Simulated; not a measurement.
# Field-gradient calculation, with input and output: ZnCr₂Se₄ (part 1 of 3)

System: ZnCr₂Se₄ (Fd-3m, 14 atoms in the cell).
Method: DFT, r2SCAN, plane-wave PAW, default files, scalar-relativistic, spin-polarised.

It belongs to a series of runs on one base structure; here: functional r2SCAN, antiparallel start moments at the relaxed positions. Figures and captions count atoms from 1; the log counts them from 0 in places.

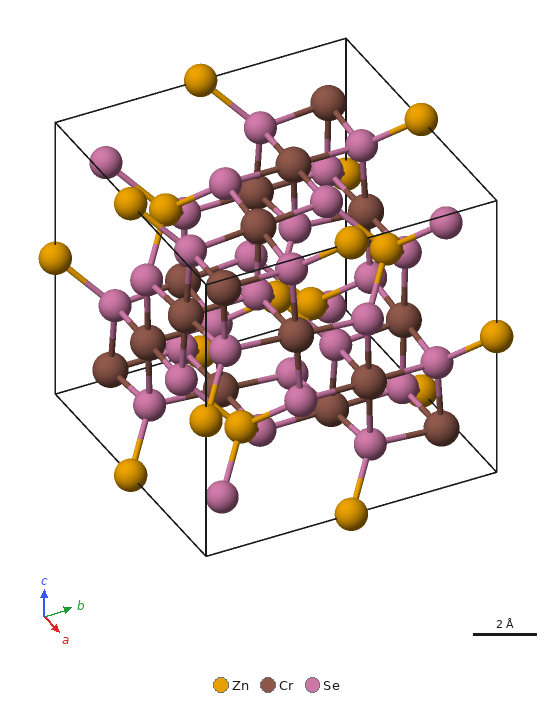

Figure 1. The structure as given in the input (ball-and-stick view of the cell 4 times as large as that of the calculation, set on its symmetry axes, seen at an oblique angle).

Summary

| quantity | value |
| --- | --- |
| outcome | converged |
| space group (tolerance 0.01 Å) | Fd-3m (227) |
| electrons treated | 208 |
| free energy | −64019.1756 eV |
| Fermi energy | 9.472 eV |
| net moment of the cell | 0.00 μB |
| integrated absolute moment | 13.52 μB |
| pressure | 0.11 GPa |
| field gradient V_zz (10²¹ V/m²) | Zn 0.0030, Zn 0.0030, Cr 0.36, Cr 0.36, Cr 0.36, Cr 0.36, Se 6.89, Se 6.89 (the first 8 of 14 sites) |
| largest force (length of the vector) | 0.343 eV/Å |
| hardware | 4 threads of Intel Xeon @ 2.50GHz (Skylake/Cascade Lake), 64 GiB of memory available, shared host |
| wall time | 7.4 min (CPU time 26 min) |
| peak memory | 6.4 GiB |

The electronic state found may not be the lowest one. The program warns: another magnetic order may lie lower; the state was not tested for a lower one.

Input
```yaml
crystal:
  lattice:
    - [0.0, 5.2708579635, 5.2708579635]
    - [5.2708579635, 0.0, 5.2708579635]
    - [5.2708579635, 5.2708579635, 0.0]
  atoms:
    - { symbol: Zn, position: [0.5, 0.5, 0.5] }
    - { symbol: Zn, position: [0.75, 0.75, 0.75] }
    - { symbol: Cr, position: [0.125, 0.125, 0.125], spin: 3.0 }
    - { symbol: Cr, position: [0.625, 0.125, 0.125], spin: -3.0 }
    - { symbol: Cr, position: [0.125, 0.625, 0.125], spin: 3.0 }
    - { symbol: Cr, position: [0.125, 0.125, 0.625], spin: -3.0 }
    - { symbol: Se, position: [0.3646399791, 0.9060800627, 0.3646399791] }
    - { symbol: Se, position: [0.8853600209, 0.8853600209, 0.3439199373] }
    - { symbol: Se, position: [0.3439199373, 0.8853600209, 0.8853600209] }
    - { symbol: Se, position: [0.8853600209, 0.8853600209, 0.8853600209] }
    - { symbol: Se, position: [0.9060800627, 0.3646399791, 0.3646399791] }
    - { symbol: Se, position: [0.3646399791, 0.3646399791, 0.3646399791] }
    - { symbol: Se, position: [0.3646399791, 0.3646399791, 0.9060800627] }
    - { symbol: Se, position: [0.8853600209, 0.3439199373, 0.8853600209] }
magnetization:
  spin_polarized: true
kpoints:
  mp_grid: { grid: [8, 8, 8] }
scf:
  occupations: { method: fermi_dirac, width: 0.05 }
hamiltonian:
  xc: r2scan
  pseudopotentials: { kind: paw }
output:
  forces: true
  stress: true
  populations: true
  efg:
    quadrupole_moments_barn: { Zn: 0.122, Cr: -0.15 }
    contact_densities: true
  write_density: true
  write_potential: true
  elf: true
  volumetric_format: npy
```

Command:
```bash
dft run input.yaml --threads 4 --pin off --max-ram 8192MiB --backend cpu --events-out ev --progress --plain --runs-dir out
```

Output
```
Engine: dft, x86_64-unknown-linux-gnu
Pseudopotentials: kind: paw
Pseudopotential: Zn, paw, valence charge 12, recommended cutoff 500 eV (meta_gga), Zn.paw
Pseudopotential: Cr, paw, valence charge 14, recommended cutoff 500 eV (meta_gga), Cr.paw
Pseudopotential: Se, paw, valence charge 16, recommended cutoff 500 eV (meta_gga), Se.paw
Functional definition: r2SCAN
  parameter k0 = 0.174
  parameter k1 = 0.065
  parameter a1 = 4.9479
  exchange = r2scan_x(k0 = k0, k1 = k1, a1 = a1)
  correlation = r2scan_c
Crystal: 14 atoms, lattice volume = 292.869 Å³
Basis set: ecut = 500 eV, 7391 PW (Γ), exchange–correlation on 240×240×240 points (64 copies of the dense FFT grid, shifted against one another)
Bands: 132, of which v1, the nominal top of the filled ones, is band 104 counted from 1 (103 counted from 0)
Symmetry: 8 space group operations
Space group: Imma (ITA 74), of the structure as read, at distance tolerance 6.6e-5 Å
Magnetic group: BNS 141.555 (UNI 1215), of the structure as read, at distance tolerance 6.6e-5 Å
k-points: 95 of 512
Non-local potential: Zn, projectors of the file, l = 0: 2, l = 1: 2, l = 2: 3, l = 3: 1
Non-local potential: Cr, projectors of the file, l = 0: 3, l = 1: 2, l = 2: 3, l = 3: 1
Non-local potential: Se, projectors of the file, l = 0: 2, l = 1: 2, l = 2: 3, l = 3: 1
PAW form: soft (Blöchl's): semilocal exchange-correlation on the pseudo side does not see the compensation charge
PAW frozen core: Zn, regenerated for the run's functional (the file was generated under x = pbe(κ = 0.804, μ = 0.2195149727645171), c = pbe(β = 0.06672455060314922))
PAW frozen core: Cr, regenerated for the run's functional (the file was generated under x = pbe(κ = 0.804, μ = 0.2195149727645171), c = pbe(β = 0.06672455060314922))
PAW frozen core: Se, regenerated for the run's functional (the file was generated under x = pbe(κ = 0.804, μ = 0.2195149727645171), c = pbe(β = 0.06672455060314922))
PAW one-centre angular grid: Zn, 590 points (default); XC on 261 of its mesh's 2673 points in the sphere
PAW one-centre angular grid: Cr, 590 points (default); XC on 160 Gauss nodes
PAW one-centre angular grid: Se, 590 points (default); XC on 160 Gauss nodes
Initial density: superposition of atomic densities (chi_scale 0.1, normalization cell, long waves kept (reshape's long-wave potential 0.01 eV rms))
Starting moments: Σ|m| = 12 μB on 4 of 14 sites
Starting magnetic order: altermagnet, d-wave, planar spin-momentum locking; spin-degenerate planes through Γ normal to [1 -1 -1], [1 1 -1] of the run's lattice
Initial wavefunctions: pseudopotential atomic-orbital guess
Functional: x = r2scan, c = r2scan; τ floored in thin density (d = 2e-4 eV/Å³)
SCF iter   1: F=—  HF=-64018.503843 eV  |F-HF|=—  |Δ(HF+E_count)|=         —  Δρ=3.46e-2 (↑3.46e-2 ↓3.46e-2)  dr2=6.98e0  dr2_τ=6.02e-2  dr2_m=1.54e0  M=0.000 μB ∫|m|=13.359 μB  β_m=0.30  ethr=3.10e-3  ⟨swp⟩=5.9  Hψ=87849  notcnv=0  defer=111
Mixer restart at iter 1: flushing history
preconditioner: auto → Resta (q_TF=auto, 2.577 Å⁻¹)  ε∞=5.5  [insulator: Δε(μ)=0.501 eV  Ē_g=9.996 eV  σ=0.050 eV  W_gap=0.99  n_scr=64 (ndim 8)  ℏωp=21.3 eV  f_vac=0.035  D(μ)=0.02/eV (n_scr^D=0)  ε∞_Penn≈5.5]
spin=Collinear: Resta preconditioning applied to the charge; magnetization (m = ρ↑ − ρ↓) channel mixes plain (no charge-response kernel on spin).
SCF iter   2: F=—  HF=-64018.438062 eV  |F-HF|=—  |Δ(HF+E_count)|=   6.58e-2  Δρ=2.34e-2 (↑2.34e-2 ↓2.34e-2)  dr2=2.61e0  dr2_τ=2.93e-2  dr2_m=7.81e-1  M=-0.000 μB ∫|m|=13.371 μB  β_m=0.30  ethr=3.10e-3  ⟨swp⟩=2.0  Hψ=38866  notcnv=0  defer=2934  κ⁻¹=1.0e0(r=1)
SCF iter   3: F=—  HF=-64018.772799 eV  |F-HF|=—  |Δ(HF+E_count)|=   3.35e-1  Δρ=1.14e-2 (↑1.14e-2 ↓1.14e-2)  dr2=5.80e-1  dr2_τ=8.81e-3  dr2_m=1.69e-1  M=0.000 μB ∫|m|=13.462 μB  β_m=0.30  ethr=1.26e-3  ⟨swp⟩=2.0  Hψ=35066  notcnv=0  defer=2934  κ⁻¹=3.9e-2(r=2)
SCF iter   4: F=—  HF=-64019.154985 eV  |F-HF|=—  |Δ(HF+E_count)|=   3.82e-1  Δρ=3.05e-3 (↑3.05e-3 ↓3.05e-3)  dr2=1.09e-1  dr2_τ=5.22e-4  dr2_m=5.24e-3  M=0.000 μB ∫|m|=13.556 μB  β_m=0.30  ethr=2.79e-4  ⟨swp⟩=2.2  Hψ=50638  notcnv=0  defer=3364  κ⁻¹=4.1e-3(r=3)
SCF iter   5: F=—  HF=-64019.180787 eV  |F-HF|=—  |Δ(HF+E_count)|=         —  Δρ=1.53e-3 (↑1.53e-3 ↓1.53e-3)  dr2=2.62e-2  dr2_τ=3.45e-4  dr2_m=9.42e-4  M=-0.000 μB ∫|m|=13.549 μB  β_m=0.30  ethr=5.23e-5  ⟨swp⟩=2.0  Hψ=30575  notcnv=0  defer=3364
Mixer restart at iter 5: flushing history
SCF iter   6: F=—  HF=-64019.176230 eV  |F-HF|=—  |Δ(HF+E_count)|=   4.56e-3  Δρ=1.22e-3 (↑1.22e-3 ↓1.22e-3)  dr2=1.62e-2  dr2_τ=1.54e-4  dr2_m=4.30e-4  M=-0.000 μB ∫|m|=13.538 μB  β_m=0.30  ethr=1.26e-5  ⟨swp⟩=2.0  Hψ=28958  notcnv=0  defer=3402  κ⁻¹=1.0e0(r=1)
SCF iter   7: F=—  HF=-64019.174796 eV  |F-HF|=—  |Δ(HF+E_count)|=   1.43e-3  Δρ=4.32e-4 (↑4.32e-4 ↓4.32e-4)  dr2=2.31e-3  dr2_τ=1.21e-5  dr2_m=2.09e-5  M=0.000 μB ∫|m|=13.519 μB  β_m=0.30  ethr=7.78e-6  ⟨swp⟩=2.0  Hψ=38570  notcnv=0  defer=3410  κ⁻¹=3.3e-2(r=2)
SCF iter   8: F=—  HF=-64019.175295 eV  |F-HF|=—  |Δ(HF+E_count)|=   4.99e-4  Δρ=2.36e-4 (↑2.36e-4 ↓2.36e-4)  dr2=1.14e-3  dr2_τ=3.67e-6  dr2_m=4.21e-6  M=-0.000 μB ∫|m|=13.518 μB  β_m=0.30  ethr=1.11e-6  ⟨swp⟩=2.0  Hψ=33152  notcnv=0  defer=3410  κ⁻¹=4.9e-3(r=3)
SCF iter   9: F=—  HF=-64019.175333 eV  |F-HF|=—  |Δ(HF+E_count)|=   3.83e-5  Δρ=2.13e-4 (↑2.13e-4 ↓2.13e-4)  dr2=9.14e-4  dr2_τ=3.08e-6  dr2_m=3.62e-6  M=-0.000 μB ∫|m|=13.518 μB  β_m=0.30  ethr=5.49e-7  ⟨swp⟩=1.0  Hψ=25080  notcnv=0  defer=3410  κ⁻¹=8.3e-4(r=4)
SCF iter  10: F=—  HF=-64019.175479 eV  |F-HF|=—  |Δ(HF+E_count)|=   1.46e-4  Δρ=8.98e-5 (↑8.98e-5 ↓8.98e-5)  dr2=5.18e-5  dr2_τ=1.02e-6  dr2_m=4.96e-6  M=0.000 μB ∫|m|=13.512 μB  β_m=0.30  ethr=4.39e-7  ⟨swp⟩=2.0  Hψ=32680  notcnv=0  defer=3410  κ⁻¹=1.2e-5(r=5)
SCF iter  11: F=—  HF=-64019.175523 eV  |F-HF|=—  |Δ(HF+E_count)|=   4.37e-5  Δρ=7.05e-5 (↑7.05e-5 ↓7.05e-5)  dr2=3.42e-5  dr2_τ=6.45e-7  dr2_m=2.66e-6  M=0.000 μB ∫|m|=13.512 μB  β_m=0.30  ethr=2.49e-8  ⟨swp⟩=1.1  Hψ=25098  notcnv=0  defer=3410  κ⁻¹=1.1e-5(r=6)
SCF iter  12: F=—  HF=-64019.175563 eV  |F-HF|=—  |Δ(HF+E_count)|=   4.01e-5  Δρ=1.60e-5 (↑1.60e-5 ↓1.60e-5)  dr2=3.01e-6  dr2_τ=2.07e-8  dr2_m=1.53e-8  M=-0.000 μB ∫|m|=13.511 μB  β_m=0.30  ethr=1.64e-8  ⟨swp⟩=2.0  Hψ=36480  notcnv=0  defer=3410  κ⁻¹=4.6e-6(r=7)
SCF iter  13: F=—  HF=-64019.175563 eV  |F-HF|=—  |Δ(HF+E_count)|=   2.05e-8  Δρ=6.57e-6 (↑6.57e-6 ↓6.57e-6)  dr2=3.07e-7  dr2_τ=3.95e-9  dr2_m=2.23e-8  M=0.000 μB ∫|m|=13.512 μB  β_m=0.30  ethr=1.45e-9  ⟨swp⟩=2.0  Hψ=32643  notcnv=0  defer=3410  κ⁻¹=2.8e-6(r=8)
SCF iter  14: F=—  HF=-64019.175563 eV  |F-HF|=—  |Δ(HF+E_count)|=   1.55e-7  Δρ=4.60e-6 (↑4.60e-6 ↓4.60e-6)  dr2=2.33e-7  dr2_τ=1.57e-9  dr2_m=4.32e-9  M=0.000 μB ∫|m|=13.512 μB  β_m=0.30  ethr=1.48e-10  ⟨swp⟩=2.0  Hψ=35340  notcnv=0  defer=3410  κ⁻¹=4.3e-7(r=8)
SCF iter  15: F=—  HF=-64019.175563 eV  |F-HF|=—  |Δ(HF+E_count)|=   4.18e-8  Δρ=2.02e-6 (↑2.02e-6 ↓2.02e-6)  dr2=4.22e-8  dr2_τ=3.26e-10  dr2_m=5.44e-10  M=-0.000 μB ∫|m|=13.512 μB  β_m=0.30  ethr=1.12e-10  ⟨swp⟩=2.0  Hψ=27274  notcnv=0  defer=3410  κ⁻¹=7.7e-7(r=8)
SCF iter  16: F=-64019.175563 eV  HF=-64019.175563 eV  |F-HF|=3.01e-8  |Δ(HF+E_count)|=   2.28e-8  Δρ=1.64e-6 (↑1.64e-6 ↓1.64e-6)  dr2=3.91e-8  dr2_τ=2.58e-10  dr2_m=4.86e-10  M=-0.000 μB ∫|m|=13.512 μB  ethr=2.03e-11  ⟨swp⟩=11.5  Hψ=175950  notcnv=0
SCF 1 converged in 16 iterations: F = -64019.175563 eV  dr2 = 3.91e-8
  greatest PAW one-centre occupation: 1.000 electrons in one spin orbital (limit 2), on the Cr atom at site 5 (counted from 0), in its partial waves of l = 0
```

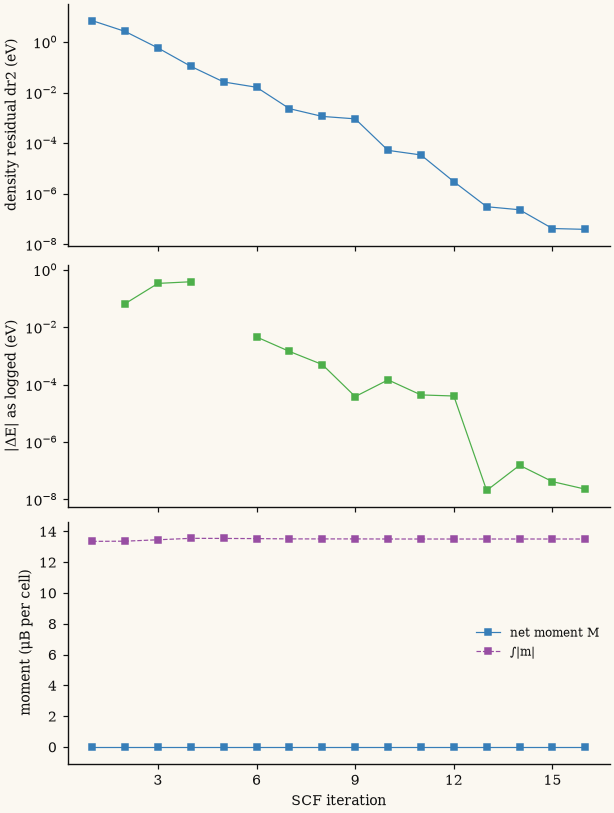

Figure 2. Convergence of the self-consistent field: density residual dr2, size of the energy change and magnetic moment against the SCF iteration. The residual falls at every step. The net moment stays at 0.0 μB per cell.

```
WARN: an SCF from ferromagnetic starting moments (0.00, 0.00, -3.00, -3.00, -3.00, -3.00, 0.00, 0.00, 0.00, 0.00, 0.00, 0.00, 0.00, 0.00 Bohr magnetons, atom by atom) was not made, by what the run has read of turns of its moments that order reads lower: the deck asks for what bars it, or types moments that do (magnetization.spin_polarized, in the input reference, names some of the keys), or the run goes by scf.lower_state_search: light, the default, which as a rule tries one only behind a close that has lost an order of both signs, or on which an open d or half-filled 4f shell of a PAW file has lost a moment that was set nearer to Hund's than to what is left; or, under a Hubbard U, one that names an f shell that the input leaves bare beside given moments, or a larger moment for a shell of low spin that is given one. standard, with a start from the atoms, tries one behind each close (in a relaxation, ahead of its steps or at their end). To set out from that order, type those moments (crystal.atoms[].spin; where shells were raised to Hund's moment, beside crystal.symmetry.detect: false) under scf.lower_state_search: light. The bands of the close that named these starting moments, or of the one ahead of a search that led to it (under cold or Methfessel-Paxton smearing those of the Gaussian ahead of it) read a cost of -107.83 meV for the turn to them, carried on from a small turn (-107.83 by the pairs of d shells alone)
this state was not tested for a lower state beside it, because the mixer in use, unlike msr1, does not test its closes by its own steps (another_mixer; see scf.mixing.algorithm and scf.lower_state_search)
SCF converged after 16 iterations
Magnetization: -0.0000 μB (104.0000 up, 104.0000 down)
Absolute magnetization: 13.5196 μB (∫|ρ↑−ρ↓|, with the PAW one-centre terms)
Spin contamination: 6.2425 ħ² per cell (⟨S²⟩ above its minimum at these occupations)
Per-site moments (μB) at R_I (Å): [(2.1519616114966452e-10, 1.0194978209829453), (2.151965961444272e-10, 1.0194978209829457), (2.8338736147417225, 1.044010113200276), (-2.8338736230017396, 1.0440101132002761), (2.8338736147417176, 1.0440101132002761), (-2.8338736230017356, 1.0440101132002761), (0.026094891974912694, 1.0194978209829455), (-0.026094890214718766, 1.0194978209829457), (-0.026094890214718416, 1.0194978209829457), (0.026094891974912535, 1.0194978209829457), (-0.02609489021471877, 1.0194978209829455), (0.026094891974912365, 1.0194978209829453), (-0.026094890214718492, 1.0194978209829455), (0.026094891974912483, 1.0194978209829457)]
Free energy (F): -64019.175563 eV
Harris-Foulkes:  -64019.175563 eV  (|F-HF|=3.01e-8)
Internal energy: -64019.175561 eV  (E = F + TS)
```
